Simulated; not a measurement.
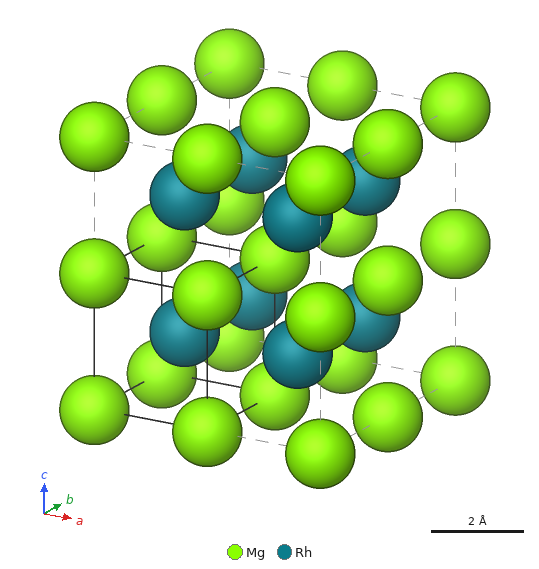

The image is a spheres-only drawing of a crystal, viewed from a general direction. A 2×2×2 array of cells is drawn; the conventional unit cell has the solid edges. Cell: a = 2.887 Å, b = 2.887 Å, c = 3.166 Å, α = 90.00°, β = 90.00°, γ = 90.00°.

The structure is one of MgRh. Space group P4mm (No. 99), lattice primitive tetragonal. The cell has 2 atoms, namely 1 Mg, 1 Rh.

Source of the structure: a structure as deposited in the Crystallography Open Database. The cell was then strained or its atoms displaced on purpose. It went into a calculation with the program.

At this level of theory the cell isn't at rest (compressed, at 24 GPa), so its distances can differ from those at equilibrium, the more so the softer the solid.

The PBE single point behind this (2 atoms in its input) took 16 s on one thread (processor not recorded). The program was a development build.
